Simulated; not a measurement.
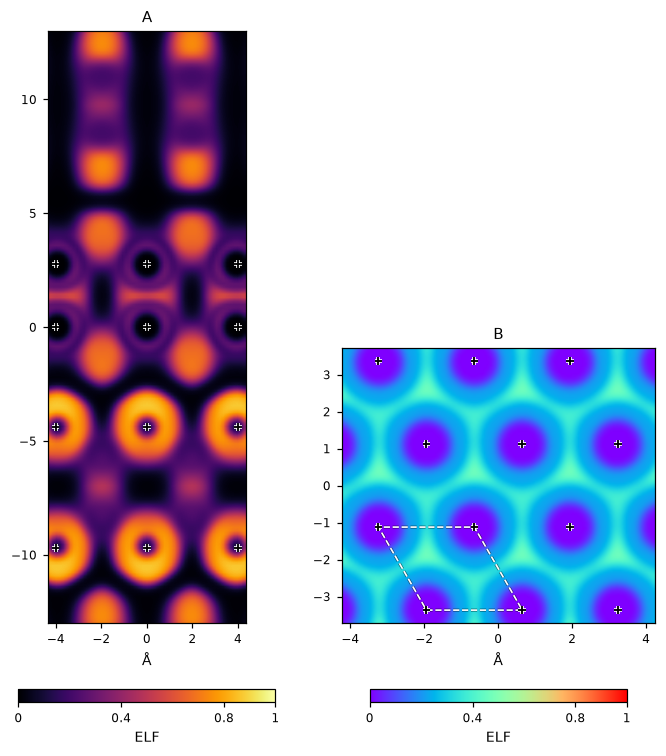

The ELF of 2 systems, each on a plane through atoms (crosses mark nuclei in the plane).

Method: DFT PBEsol, scalar-relativistic, plane waves, PAW.

System 1: InSe, the (100) plane of the conventional cell. Space group R3m.

System 2: Zn, the (001) plane of the conventional cell. Space group P6₃/mmc.

Question: Match each panel to its system.

Answer: Panel A is system 1, InSe: the plane holds In and Se. In–In (2.78 Å): the ELF reaches about 0.55 near the midpoint. Panel B is system 2, Zn: the plane holds Zn. Zn–Zn (2.59 Å): the ELF is about 0.35 at the midpoint.

Of two timed runs behind this (PBEsol cell relaxation), the shorter needed 45 s of wall time and the longer 3.6 min, on 1 to 2 threads of Intel Xeon Platinum 8259CL (Skylake/Cascade Lake). Shared hosts; development build.
